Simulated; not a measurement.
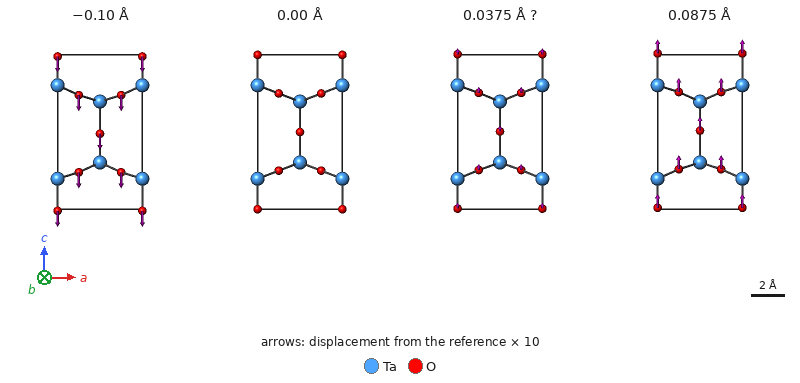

A crystal of Ta2O5 (I4/mmm): the whole O sublattice is shifted rigidly, towards the nearest copy of atom 1 (Ta) at 1.884 Å, all else fixed. Style: ball-and-stick. Shown: the conventional cell (2 times the calculation's cell), along the b axis. Purple arrows: displacements from the reference. Lengths and directions refer to the drawn axes.

These are results of an electronic-structure code, DFT r2SCAN, scalar-relativistic, plane waves, PAW, not measurements. Settings: plane-wave cutoff 500 eV; k-point mesh 8 × 8 × 8; occupations gaussian; smearing width 0.05 eV; no spin polarisation. Energies (free energies at the smearing named) are counted from the relaxed crystal.

| displacement (Å) | energy change (meV/cell) |
| --- | --- |
| −0.1000 | 269.2 |
| −0.0500 | 65.7 |
| 0.0000 | 0.0 |
| 0.0125 | 4.1 |
| 0.0250 | 16.3 |
| 0.0375 | ? |
| 0.0625 | 103.1 |
| 0.0750 | 149.3 |
| 0.0875 | 204.6 |

One row is withheld. What is its energy?

A straight line between the two neighbours gives 45.2 meV/cell. A cubic through the four nearest rows (0.0125, 0.0250, 0.0625, 0.0750) gives, with Lagrange weights, (−0.3000)(4.1) + (1.0000)(16.3) + (0.5000)(103.1) + (−0.2000)(149.3) = 36.8 meV/cell. The calculation gives 36.8 meV/cell, so the cubic is right to the digits shown and the straight line 8.4 meV/cell too high, as the curve bends upwards here.

The whole profile:

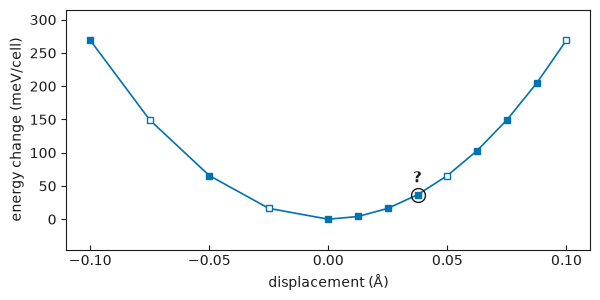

Timing: 9 of the runs behind this (r2SCAN single point; inputs of 7 atoms) took 11 to 65 s of wall time each (median 11 s), on 2 threads of AMD EPYC (Zen 3) or Intel Xeon 6975P-C (Granite Rapids). Launch command: `dft run input.yaml --threads 2 --pin off --max-ram 5120MiB --backend cpu --events-out ev --progress --plain --runs-dir out`. The hosts were shared, and the program was a development build.
